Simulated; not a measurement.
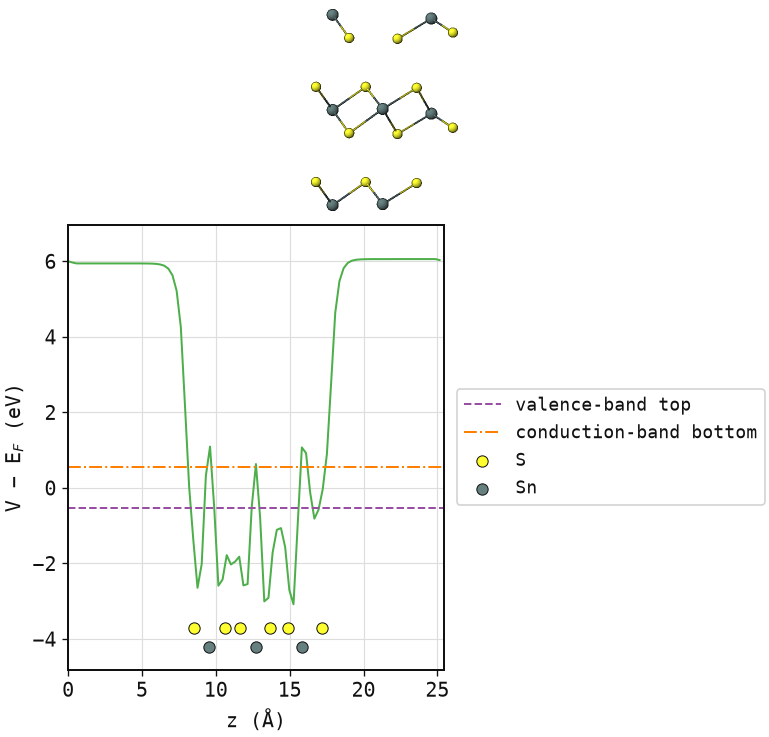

Plane-averaged electrostatic potential energy of an electron across the slab; circles at the bottom mark the heights of the atoms (positions after relaxation). The structure is drawn too.

This input was run:

```
crystal:
  lattice:
    - [3.6513143055, 0.0, 0.0]
    - [0.0, 6.0589189126, 0.0]
    - [0.0, 0.0, 25.4323491888]
  atoms:
    - { symbol: S, position: [0.0, 0.7567569615, 0.33422001] }
    - { symbol: Sn, position: [0.5, 0.0, 0.3756650075] }
    - { symbol: S, position: [0.0, 0.2432430385, 0.417110005] }
    - { symbol: S, position: [0.5, 0.7567569615, 0.4585550025] }
    - { symbol: Sn, position: [0.0, 0.0, 0.5] }
    - { symbol: S, position: [0.5, 0.2432430385, 0.5414449975] }
    - { symbol: S, position: [0.0, 0.7567569615, 0.582889995] }
    - { symbol: Sn, position: [0.5, 0.0, 0.6243349925] }
    - { symbol: S, position: [0.0, 0.2432430385, 0.66577999] }
basis:
  ecutwfc: 420
kpoints:
  mp_grid: { grid: [7, 5, 1] }
hamiltonian:
  xc: pbesol
scf:
  occupations: { method: gaussian, width: 0.05 }
output:
  forces: true
  eigenvalues: true
  write_density: true
  write_potential: true
  elf: true
  volumetric_format: npy
relax:
  adjacent_minimum: "off"
  f_tol: 0.03
  max_steps: 70
  constraints: [{ sites: [0, 1, 2, 3] }]
efield:
  axis: 3
  dipole_correction: true
  ramp_width: 0.04
```

Command:
```bash
dft run input.yaml --threads 4 --pin off --max-ram 10240MiB --backend cpu --events-out ev --progress --plain --runs-dir out
```

### What are the ionisation potential and the electron affinity of the slab?

From the vacuum level at the right face the ionisation potential is 6.60 eV and the electron affinity 5.51 eV; at the left face they are 6.48 and 5.40 eV. The slab's gap, their difference before rounding, is 1.08 eV.

### Do the two faces differ, and what does that say about the slab's dipole?

The vacuum levels differ by 0.11 eV, so the slab carries a dipole along its normal. Atoms held fixed in the relaxation can make the faces differ, or add to their difference.

### How thick are slab and vacuum?

The outermost atoms are 8.7 Å apart, which leaves 16.7 Å of vacuum in a cell 25.4 Å high.
